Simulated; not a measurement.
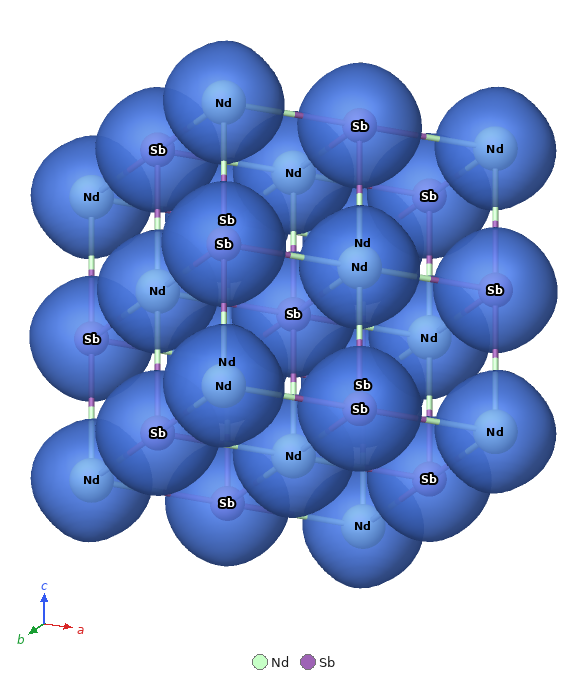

NdSb. Isosurface of the valence charge density (pseudo) at 0.3 e/Å³ (blue), seen at an oblique angle. Sticks mark near contacts.

Space group Fm-3m; computed pressure about 9 GPa in this cell; the SCF solution may not be the lowest one; no Hubbard U on the f states and no spin–orbit coupling; the program warned that a lower state may break the symmetry and an open shell was started evenly filled; spin-polarised.

These are results of Kohn-Sham DFT of a periodic cell, rPW86-PBE, built-in PAW, not measurements.

The density is the valence pseudo-density of a PAW calculation; it isn't the true density close to the nuclei.

Question: What does this surface tell about the bonding?

Answer: At this value the density breaks into separate islands; it holds about 80 % of the electrons treated as valence (semicore included). It bridges none of the near contacts. It is pinched off along the shortest Nd–Sb (3.10 Å) contacts. On the grid the lowest density along these lines, outside the cores, is 0.23 e/Å³ (Nd–Sb, 3.10 Å).

Time and hardware: the rPW86-PBE single point behind this (2 atoms in its input) needed 12 s of wall time on 2 threads of Intel Xeon at 2.6 GHz (Ice Lake), with a peak memory of 0.43 GiB. The host was shared, so the time is rough. The program was a development build.
